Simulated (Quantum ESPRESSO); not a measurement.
**A series of single points on Co**

System: Co (P6₃/mmc, 4 atoms in the cell).
Method: Kohn-Sham DFT of a periodic cell, PBEsol, GBRV 1.5 PBEsol, spin-polarised (Quantum ESPRESSO 7.5).

The 7 runs differ only in the geometry, by an even scaling of the cell at fixed fractional positions. The structure derives from a Materials Project entry.

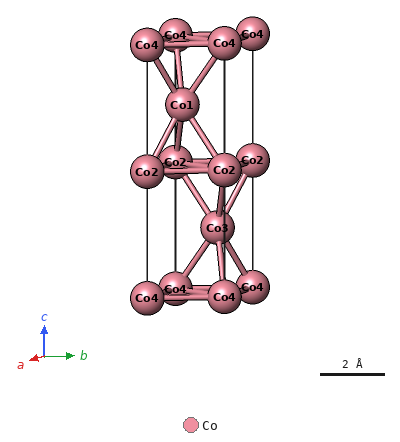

Figure 1. The structure of run 4 (ball-and-stick view of the cell of the calculation, seen slightly off an axis; atoms are numbered from 1 in the order of the input). An atom can appear more than once, as a periodic image.

## Input of run 4
```
&CONTROL
  calculation = 'scf'
  prefix = 'pwscf'
  outdir = './tmp'
  pseudo_dir = './pseudo'
  tstress = .true.
  disk_io = 'nowf'
/
&SYSTEM
  ibrav = 0
  nat = 4
  ntyp = 1
  ecutwfc = 56
  ecutrho = 448
  nbnd = 48
  occupations = 'smearing'
  smearing = 'fd'
  degauss = 0.00367493
  nspin = 2
  starting_magnetization(1) = 0.1176
/
&ELECTRONS
  conv_thr = 8d-10
  electron_maxstep = 120
  mixing_beta = 0.3
/
ATOMIC_SPECIES
Co    58.9332 co_pbesol_v1.2.uspp.F.UPF
CELL_PARAMETERS angstrom
   2.4705617809    0.0000000000    0.0000000000
  -1.2352808905    2.1395692639    0.0000000000
   0.0000000000    0.0000000000    8.0882338000
ATOMIC_POSITIONS crystal
Co     0.6666666667    0.3333333333    0.7500000000
Co     0.0000000000    0.0000000000    0.5000000000
Co     0.3333333333    0.6666666667    0.2500000000
Co     0.0000000000    0.0000000000    0.0000000000
K_POINTS automatic
12 12 4 0 0 0
```

Command:
```bash
OMP_NUM_THREADS=1 mpirun -n 2 pw.x -nk 2 -in pw.in > pw.out
```

Run 3 differs from it as follows:
```diff
-   2.4705617809    0.0000000000    0.0000000000
-  -1.2352808905    2.1395692639    0.0000000000
-   0.0000000000    0.0000000000    8.0882338000
+   2.4539803297    0.0000000000    0.0000000000
+  -1.2269901649    2.1252093060    0.0000000000
+   0.0000000000    0.0000000000    8.0339487160
```

## Results, with one run withheld

```tsv
run	volume per atom (Å³)	free energy per atom, from the lowest run given (meV)	pressure (GPa)
1	10.047	9.31	9.66
2	10.261	0.00	4.11
3	10.475	?	?
4	10.688	2.05	−5.54
5	10.902	11.99	−9.56
6	11.116	27.04	−13.17
7	11.330	46.66	−16.42
```

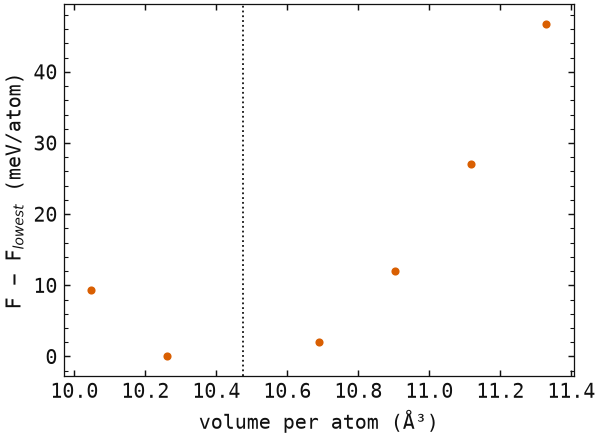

Figure 2. Free energy per atom of the runs given; the dotted line marks run 3.

What should run 3 give?

A cubic polynomial in V^(−2/3) (the Birch–Murnaghan form), fitted to the 6 runs given, misses them by under 0.01 meV per atom. With x = V^(−2/3) − 0.20584 Å⁻², it reads F = 2.7466 − 2811.7 x + 3.9303e+05 x² + 4.5826e+05 x³ (meV per atom). At run 3 it gives −2.16 meV per atom, and the run itself gives −2.19. The slope of the fit gives a pressure −dF/dV of −0.87 GPa there, and the run prints −0.97 GPa. The two needn't agree exactly: the fit is approximate, and the printed stress carries an error of its own. The fit has its minimum at 10.436 Å³ per atom, where V d²F/dV² gives 238 GPa. Cell shape and fractional positions are held, so this is the stiffness under even scaling; the relaxed bulk modulus wasn't computed.

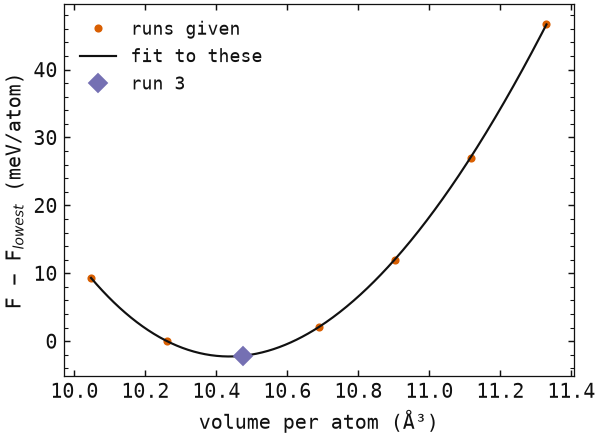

Figure 3. The fit and the withheld run.

## Some lines of the output (run 3)
```
[...]
     total energy              =   -1193.09429160 Ry
     total energy              =   -1193.09537935 Ry
     total energy              =   -1193.09575325 Ry
     total energy              =   -1193.09584496 Ry
     total energy              =   -1193.09586645 Ry
     total energy              =   -1193.09586768 Ry
     total energy              =   -1193.09586942 Ry
     total energy              =   -1193.09586949 Ry
     total energy              =   -1193.09586950 Ry
     the Fermi energy is    19.1677 ev
!    total energy              =   -1193.09586951 Ry
     The total energy is F=E-TS. E is the sum of the following terms:
     Computing stress (Cartesian axis) and pressure
          total   stress  (Ry/bohr**3)                   (kbar)     P=       -9.67
```

Time and hardware: 7 timed runs behind this (PBEsol single point; inputs of 4 atoms) took 72 to 92 s of wall time each (median 81 s), on 2 MPI ranks of Intel Xeon 6975P-C (Granite Rapids). The hosts were shared with other jobs, which can slow a run.
